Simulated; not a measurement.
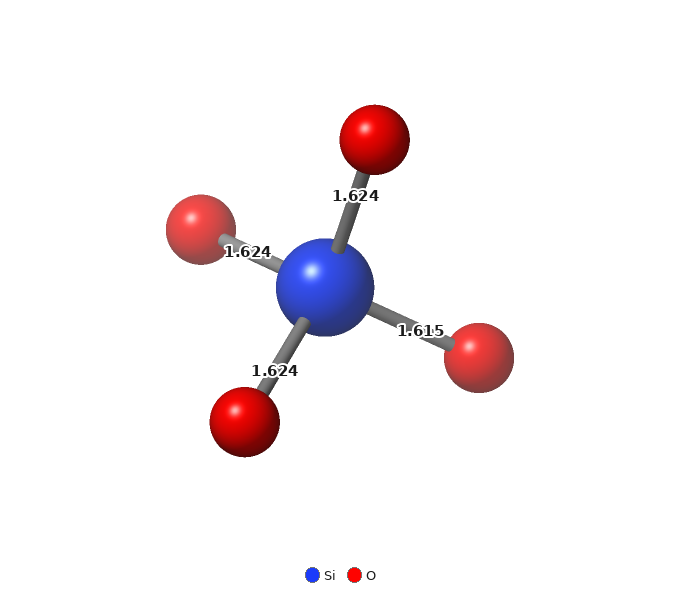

The surroundings of site Si1 (at 0.667, 0.333, 0.937) in SiO$_{2}$ in space group P6_322, with bond lengths in Å.

Origin of the cell: coordinates from a relaxation with the program, DFT PBE, scalar-relativistic, plane waves, PAW.

```yaml
crystal:
  lattice:
    - [5.09930, 0.00000, 0.00000]
    - [-2.54965, 4.41613, 0.00000]
    - [0.00000, 0.00000, 8.62857]
  atoms:
    - { symbol: Si, position: [0.66667, 0.33333, 0.93720] }
    - { symbol: Si, position: [0.66667, 0.33333, 0.56280] }
    - { symbol: Si, position: [0.33333, 0.66667, 0.06280] }
    - { symbol: Si, position: [0.33333, 0.66667, 0.43720] }
    - { symbol: O, position: [0.00000, 0.41738, 0.00000] }
    - { symbol: O, position: [0.41738, 0.41738, 0.50000] }
    - { symbol: O, position: [0.58262, 0.00000, 0.50000] }
    - { symbol: O, position: [0.58262, 0.58262, 0.00000] }
    - { symbol: O, position: [0.00000, 0.58262, 0.50000] }
    - { symbol: O, position: [0.66667, 0.33333, 0.75000] }
    - { symbol: O, position: [0.33333, 0.66667, 0.25000] }
    - { symbol: O, position: [0.41738, 0.00000, 0.00000] }
```

Bond valence s = exp((R0 − d)/b), R0 fitted to published crystal structures with b = 0.37 Å; R0 in Å: Si4+–O 1.620.

**Calculate the bond-valence sum of Si1 from the bonds drawn.**

1 × 1.014 + 3 × 0.989 = 3.98 v.u., against a formal valence of 4: a close match.

**And over the whole structure?**

```
site              x, y, z  formal valence  bond-valence sum  difference
 Si1  0.667, 0.333, 0.937              +4              4.00        0.00
  O1  0.000, 0.417, 0.000              −2              1.99       -0.01
  O2  0.667, 0.333, 0.750              −2              2.04        0.04
```

These sums include all anions within 5 Å. The global instability index (root mean square of the differences over all atoms) is 0.02 v.u.: little strain. Cells relaxed with PBE tend to have slightly long bonds, which would lower such sums; a cell held at other lengths needn't follow.

A run of the PBE cell relaxation behind this (12 atoms in its input) took 62 s on 2 threads of Intel Xeon Platinum 8259CL (Skylake/Cascade Lake), with a peak memory of 0.56 GiB. The command was `dft run input.yaml --threads 2 --pin off --max-ram 5120MiB --backend cpu --events-out ev --progress --plain --runs-dir out`. The host was shared with other jobs. The program was a development build.
